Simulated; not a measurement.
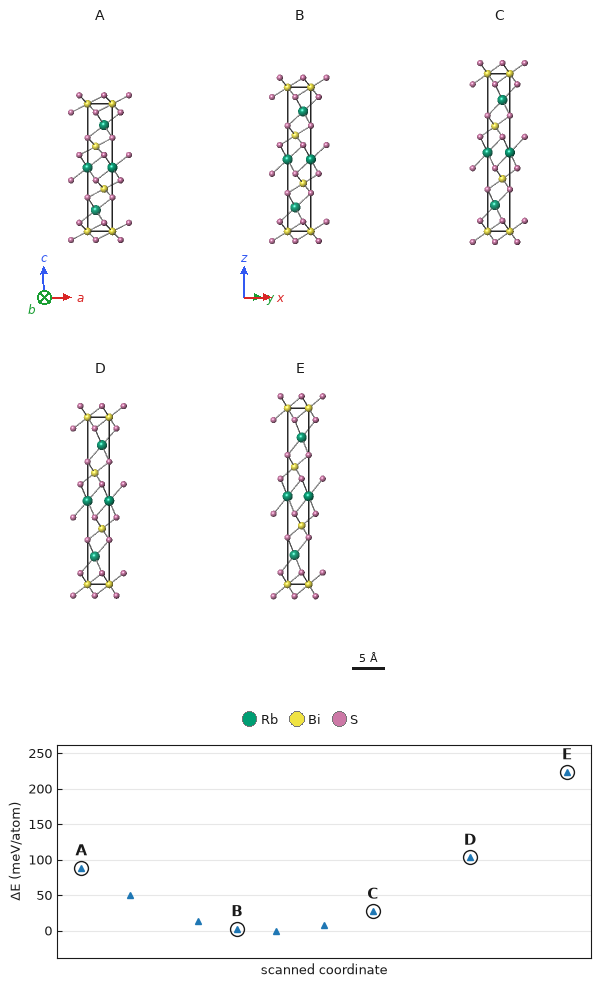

Frames of a one-coordinate scan of solid RbBiS2 (R-3m). x, y and z are the Cartesian axes of the input. Style: ball-and-stick. Shown: the conventional cell (3 times the calculation's cell), along the b axis. Lengths and directions refer to the drawn axes.

Theory: DFT PBE, scalar-relativistic, plane waves, PAW. Set-up: plane-wave cutoff 420 eV; k-point mesh 9 × 9 × 9; occupations gaussian; smearing width 0.05 eV; no spin polarisation. Energies (free energies at the smearing named) are counted from the cell as listed in its source, which wasn't relaxed.

> What is being scanned?

The ratio of the cell's length along z to its lengths across, counted as 1 for the reference, is changed at fixed volume (a c/a path), with the atoms kept at their fractional coordinates. In the frames the relative ratio is 0.80 (A), 0.96 (B), 1.10 (C), 1.20 (D), 1.30 (E). The lowest computed point lies at the relative ratio 1.00 (0.0 meV/atom). At the ends of the scan the energy is 88.6 meV/atom (0.80) and 223.9 meV/atom (1.30). The unrelaxed reference is under a pressure of 1.0 GPa. The distortion keeps the space group R-3m. At the relative ratio 1.30 the cell of the drawing goes a 4.155 → 3.808 Å, b 4.155 → 3.808 Å, c 23.142 → 27.565 Å.

Cost: 9 of the runs behind this (PBE single point; inputs of 4 atoms) took 5.4 to 6.1 s of wall time each (median 5.6 s), on one thread (processor not recorded). Launch command: `dft run input.yaml --threads 1 --pin off --max-ram 1228MiB --backend cpu --events-out ev --progress --plain --runs-dir out`. The program was a development build.
